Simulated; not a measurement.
Geometry relaxation of Zn$_{8}$BSe$_{8}$Cl$_{3}$ (part 3 of 3)

Continued. System: Zn$_{8}$BSe$_{8}$Cl$_{3}$ (slab, 20 atoms in the cell). Method: DFT PBE+D3(BJ), scalar-relativistic, plane waves, PAW, no spin polarisation; cutoff 420 eV, 2×2×1 k-mesh, Gaussian smearing of 0.05 eV. The structure derives from an entry of the Crystallography Open Database. The input holds or restrains some coordinates. It belongs to a series of runs on one base structure; here: 1 BCl3 a cell, inverted, over a top Se site.

### Trajectory as extended XYZ, continued
```
20
Lattice="7.9973 0.0000 0.0000 -3.9986 6.9259 0.0000 0.0000 0.0000 24.7061" Properties=species:S:1:pos:R:3:forces:R:3 step=4 energy=-73714.68525
Se    3.9986    0.0000    8.0000   -0.0266   0.0132   0.3281
Se    1.9993    3.4629    8.0000   -0.0007  -0.0306   0.3286
Se    0.0000    0.0000    8.0000    0.0258   0.0135   0.3278
Se   -1.9993    3.4629    8.0000   -0.0003  -0.0006   0.3530
Zn   -1.9993    5.7715    8.8162   -0.0002  -0.0017  -0.3190
Zn    0.0000    2.3086    8.8162   -0.0034   0.0011  -0.3162
Zn    1.9993    5.7715    8.8162    0.0009   0.0023  -0.3238
Zn    3.9986    2.3086    8.8162    0.0042   0.0019  -0.3146
Se    2.0019    5.7781   11.5017   -0.0003  -0.0007   0.0078
Se    3.9943    2.3114   11.5571   -0.0189  -0.0082   0.1099
Se   -1.9968    5.7852   11.5556    0.0013   0.0269   0.1105
Se    0.0092    2.3115   11.5565    0.0215  -0.0081   0.1101
Zn   -0.0054    4.6191   10.8859   -0.0527  -0.0320  -0.1376
Zn    2.0022    1.1617   10.8228   -0.0016  -0.0044  -0.1311
Zn    4.0093    4.6188   10.8873    0.0518  -0.0324  -0.1374
Zn    6.0003    1.1709   10.8904   -0.0008   0.0600  -0.1371
B     1.9991    5.7701   16.5591   -0.0052  -0.0005   0.0841
Cl    1.9997    5.7697   14.8126    0.0016  -0.0001   0.1117
Cl    1.6933    7.2524   17.4345    0.0045  -0.0179  -0.0273
Cl    2.3020    4.2881   17.4357   -0.0010   0.0182  -0.0274
20
Lattice="7.9973 0.0000 0.0000 -3.9986 6.9259 0.0000 0.0000 0.0000 24.7061" Properties=species:S:1:pos:R:3:forces:R:3 step=7 energy=-73714.71807
Se    3.9986    0.0000    8.0000   -0.0282   0.0137   0.2503
Se    1.9993    3.4629    8.0000   -0.0008  -0.0321   0.2502
Se    0.0000    0.0000    8.0000    0.0275   0.0143   0.2504
Se   -1.9993    3.4629    8.0000   -0.0001  -0.0002   0.2845
Zn   -1.9993    5.7715    8.8162   -0.0002   0.0069  -0.2692
Zn    0.0000    2.3086    8.8162    0.0040  -0.0030  -0.2663
Zn    1.9993    5.7715    8.8162    0.0010   0.0024  -0.2624
Zn    3.9986    2.3086    8.8162   -0.0032  -0.0023  -0.2644
Se    2.0014    5.7769   11.4894   -0.0001  -0.0003  -0.0086
Se    3.9917    2.3094   11.5427   -0.0018  -0.0008   0.0002
Se   -1.9970    5.7870   11.5421    0.0001   0.0022   0.0006
Se    0.0112    2.3097   11.5424    0.0019  -0.0008   0.0004
Zn   -0.0121    4.6146   10.8079    0.0000   0.0002   0.0049
Zn    2.0015    1.1600   10.7506   -0.0001  -0.0004  -0.0058
Zn    4.0151    4.6144   10.8100    0.0000   0.0003   0.0053
Zn    6.0000    1.1768   10.8136    0.0001   0.0000   0.0058
B     1.9987    5.7705   16.7384    0.0002  -0.0008   0.0085
Cl    1.9985    5.7707   14.9922    0.0000  -0.0001  -0.0018
Cl    1.6801    7.2505   17.6093   -0.0019   0.0045   0.0090
Cl    2.3175    4.2904   17.6090    0.0018  -0.0036   0.0084
20
Lattice="7.9973 0.0000 0.0000 -3.9986 6.9259 0.0000 0.0000 0.0000 24.7061" Properties=species:S:1:pos:R:3:forces:R:3 step=10 energy=-73714.65868 accepted=F
Se    3.9986    0.0000    8.0000   -0.0254   0.0109   0.2746
Se    1.9993    3.4629    8.0000   -0.0013  -0.0287   0.2737
Se    0.0000    0.0000    8.0000    0.0248   0.0121   0.2743
Se   -1.9993    3.4629    8.0000    0.0001   0.0001   0.2971
Zn   -1.9993    5.7715    8.8162   -0.0006  -0.0255  -0.2733
Zn    0.0000    2.3086    8.8162   -0.0252   0.0131  -0.2697
Zn    1.9993    5.7715    8.8162    0.0020   0.0036  -0.2285
Zn    3.9986    2.3086    8.8162    0.0264   0.0145  -0.2671
Se    2.0022    5.7787   11.5223    0.0018   0.0025  -0.0170
Se    3.9821    2.3065   11.5455    0.0177   0.0089   0.0023
Se   -1.9958    5.8011   11.5456   -0.0005  -0.0193   0.0032
Se    0.0227    2.3070   11.5455   -0.0178   0.0083   0.0026
Zn   -0.0101    4.6183   10.8424   -0.0073  -0.0045  -0.0051
Zn    2.0022    1.1620   10.7136    0.0003   0.0009  -0.0274
Zn    4.0151    4.6183   10.8458    0.0068  -0.0044  -0.0062
Zn    6.0012    1.1777   10.8523   -0.0002   0.0078  -0.0044
B     1.9037    5.7488   16.9557    0.9024   0.1151   0.0014
Cl    2.0315    5.7781   15.2116   -0.2976  -0.0667  -0.0160
Cl    1.6555    7.2379   17.8310   -0.3079   0.0052   0.0176
Cl    2.3997    4.3138   17.8295   -0.2984  -0.0538  -0.0322
20
Lattice="7.9973 0.0000 0.0000 -3.9986 6.9259 0.0000 0.0000 0.0000 24.7061" Properties=species:S:1:pos:R:3:forces:R:3 step=13 energy=-73714.71901
Se    3.9986    0.0000    8.0000   -0.0279   0.0132   0.2573
Se    1.9993    3.4629    8.0000   -0.0009  -0.0316   0.2570
Se    0.0000    0.0000    8.0000    0.0271   0.0138   0.2574
Se   -1.9993    3.4629    8.0000    0.0000  -0.0001   0.2889
Zn   -1.9993    5.7715    8.8162   -0.0003  -0.0023  -0.2705
Zn    0.0000    2.3086    8.8162   -0.0043   0.0016  -0.2674
Zn    1.9993    5.7715    8.8162    0.0011   0.0027  -0.2524
Zn    3.9986    2.3086    8.8162    0.0052   0.0025  -0.2653
Se    2.0016    5.7774   11.4979    0.0002   0.0004  -0.0056
Se    3.9886    2.3085   11.5438    0.0044   0.0023   0.0006
Se   -1.9966    5.7913   11.5434   -0.0001  -0.0048   0.0010
Se    0.0148    2.3089   11.5436   -0.0044   0.0022   0.0007
Zn   -0.0118    4.6155   10.8181   -0.0025  -0.0012   0.0017
Zn    2.0017    1.1606   10.7391    0.0000   0.0000  -0.0125
Zn    4.0154    4.6154   10.8207    0.0025  -0.0012   0.0021
Zn    6.0004    1.1774   10.8252    0.0000   0.0027   0.0028
B     1.9943    5.7694   16.8007    0.0386   0.0048   0.0068
Cl    1.9968    5.7700   15.0549   -0.0129  -0.0029  -0.0246
Cl    1.6594    7.2441   17.6728   -0.0197   0.0239   0.0122
Cl    2.3431    4.2975   17.6727   -0.0062  -0.0259   0.0100
```

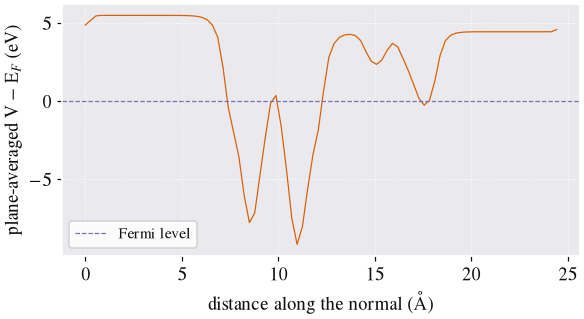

*Plane average of the electrostatic potential energy of an electron across the cell, from the Fermi level.*

The vacuum level lies 4.43 eV above the Fermi level on the upper side and 5.48 eV on the lower.

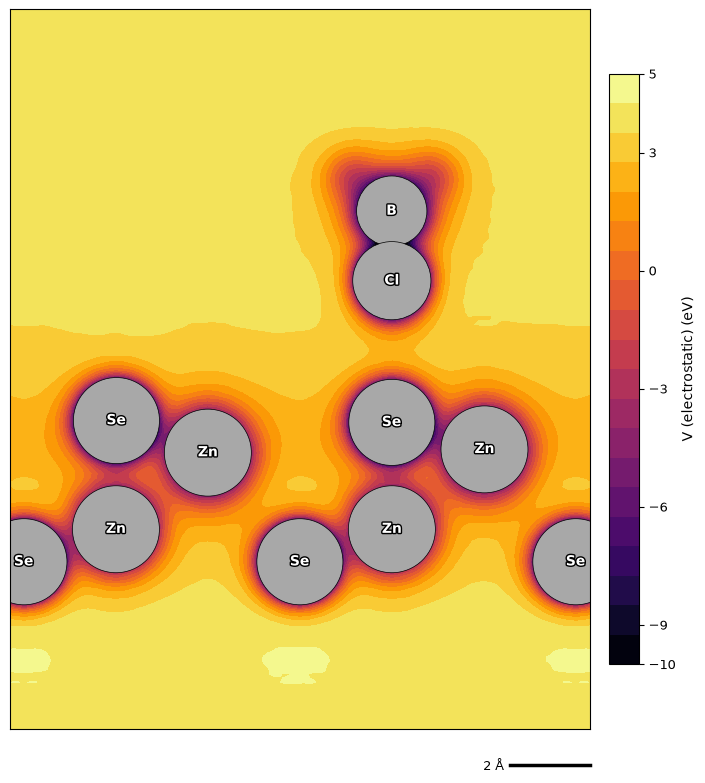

*Electrostatic potential (local pseudopotential plus Hartree) felt by an electron on the (110) plane of the calculation cell, a cut from vacuum to vacuum. Grey discs, where drawn, cover atomic cores.*

The section cuts through Se, Zn, B and Cl sites. The fields are those of the smooth PAW valence density.

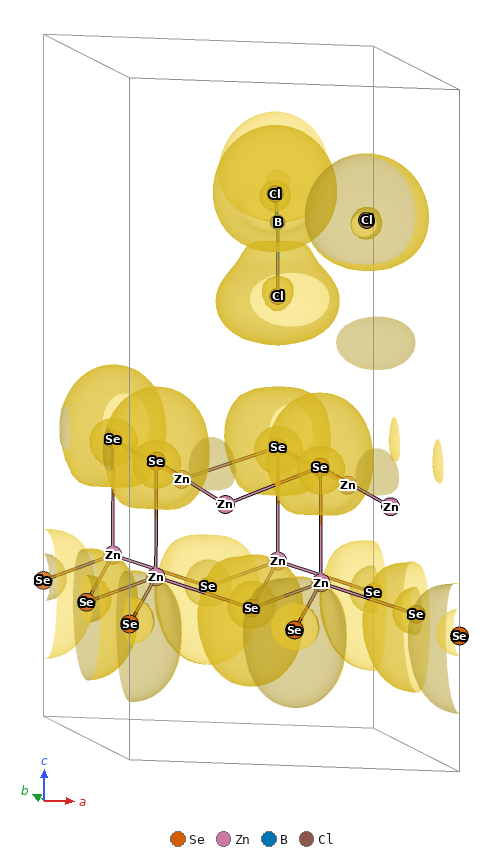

*Isosurface of the ELF at 0.65 (yellow), seen slightly off an axis. Core shells and regions of very low density are left out. Sticks mark near contacts.*

Along the contacts the grid gives the following. Zn–Se (2.42 Å): the ELF is about 0.60 at the midpoint.

This output came from the following input.

### Input
```yaml
crystal:
  lattice:
    - [7.9972835124, 0.0, 0.0]
    - [-3.9986417562, 6.925850683, 0.0]
    - [0.0, 0.0, 24.7060966529]
  atoms:
    - { symbol: Se, position: [0.5, 0.0, 0.3238067151] }
    - { symbol: Se, position: [0.5, 0.5, 0.3238067151] }
    - { symbol: Se, position: [0.0, 0.0, 0.3238067151] }
    - { symbol: Se, position: [0.0, 0.5, 0.3238067151] }
    - { symbol: Zn, position: [0.1666666667, 0.8333333333, 0.3568438776] }
    - { symbol: Zn, position: [0.1666666667, 0.3333333333, 0.3568438776] }
    - { symbol: Zn, position: [0.6666666667, 0.8333333333, 0.3568438776] }
    - { symbol: Zn, position: [0.6666666667, 0.3333333333, 0.3568438776] }
    - { symbol: Se, position: [0.6666666667, 0.8333333333, 0.466783199] }
    - { symbol: Se, position: [0.6666666667, 0.3333333333, 0.466783199] }
    - { symbol: Se, position: [0.1666666667, 0.8333333333, 0.466783199] }
    - { symbol: Se, position: [0.1666666667, 0.3333333333, 0.466783199] }
    - { symbol: Zn, position: [0.3333333333, 0.6666666667, 0.4368568456] }
    - { symbol: Zn, position: [0.3333333333, 0.1666666667, 0.4368568456] }
    - { symbol: Zn, position: [0.8333333333, 0.6666666667, 0.4368568456] }
    - { symbol: Zn, position: [0.8333333333, 0.1666666667, 0.4368568456] }
    - { symbol: B, position: [0.6666666667, 0.8333333333, 0.6477102011] }
    - { symbol: Cl, position: [0.6666666667, 0.8333333333, 0.5768774822] }
    - { symbol: Cl, position: [0.7374203683, 1.0480297549, 0.6831265606] }
    - { symbol: Cl, position: [0.5959129651, 0.6186369118, 0.6831265606] }
basis:
  ecutwfc: 420
kpoints:
  mp_grid: { grid: [2, 2, 1] }
hamiltonian:
  xc: pbe
  dispersion: d3bj
scf:
  occupations: { method: gaussian, width: 0.05 }
output:
  forces: true
  eigenvalues: true
  write_density: true
  write_potential: true
  elf: true
  volumetric_format: npy
relax:
  adjacent_minimum: "off"
  f_tol: 0.04
  max_steps: 100
  constraints: [{ sites: [0, 1, 2, 3, 4, 5, 6, 7] }]
efield:
  axis: 3
  dipole_correction: true
  ramp_width: 0.04
```

Run as:
```bash
dft run input.yaml --threads 4 --pin off --max-ram 10240MiB --backend cpu --events-out ev --progress --plain --runs-dir out
```

### Results in brief

- outcome: converged under the restraints of the input
- electrons treated: 248
- free energy: −73714.7190 eV
- vacuum level above the Fermi level, top face: 4.43 eV
- vacuum level above the Fermi level, bottom face: 5.48 eV
- Fermi energy: −0.950 eV
- gap on the k-point mesh: 1.29 eV
- final volume: 1368.42 Å³
- work function (upper face): 4.43 eV
- largest force (length of the vector) at the end, held atoms and coordinates included: 0.289 eV/Å
- hardware: 4 threads of Arm Neoverse V2, 24 GiB of memory available, shared host
- wall time: 3.4 min (CPU time 14 min)
- peak memory: 3.8 GiB

Warnings of the run: the exchange-correlation potential is rough where the density is thin.
